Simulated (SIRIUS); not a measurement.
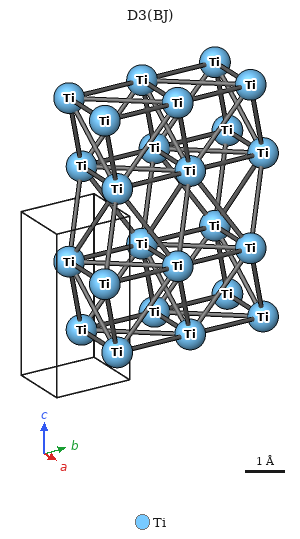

Solid Ti (set up in P6_3/mmc), relaxed (cell and atoms) with several dispersion corrections. The picture shows the result with D3(BJ). Style: ball-and-stick. Shown: the cell of the calculation, repeated 2 × 3 × 2 with one cell outlined, slightly off an axis.

Computed with SIRIUS 7.10.0: PBEsol, dojo-sr-pbe-0.4.1-standard. Settings: plane-wave cutoff 1152 eV; k-point mesh 4 × 4 × 3; occupations fermi-dirac; smearing width 0.05 eV; optimiser BFGS; no spin polarisation.

```json
{"dispersion correction": "D4", "volume (Å³/atom)": "?", "a (Å)": "?", "c (Å)": "?"}
{"dispersion correction": "D3(BJ)", "volume (Å³/atom)": "15.998", "a (Å)": "2.901", "c (Å)": "4.389"}
{"dispersion correction": "none", "volume (Å³/atom)": "16.793", "a (Å)": "2.949", "c (Å)": "4.459"}
{"dispersion correction": "D3", "volume (Å³/atom)": "16.201", "a (Å)": "2.914", "c (Å)": "4.405"}
```

Q: Fill in the missing row.

A: With D4 the volume falls between D3 (16.201) and none (16.793). The calculation gives 16.647 Å³/atom (a = 2.940 Å, c = 4.447 Å). In order of volume: D3(BJ) < D3 < D4 < none; the spread is 5.0 %.

Whether another phase lies lower wasn't checked.

Limits of the set-up: the k-point mesh may be coarse for a cell with partly filled bands.

Wall-clock times with 2 atoms in the input: PBEsol cell relaxation, 63 s; PBEsol+D3 cell relaxation, 67 s; PBEsol+D4 cell relaxation, 68 s; PBEsol+D3(BJ) cell relaxation, 71 s. They ran on one thread of Arm Neoverse V2. The times give a sense of scale, and aren't a controlled comparison. The hosts were shared, so the times are rough.
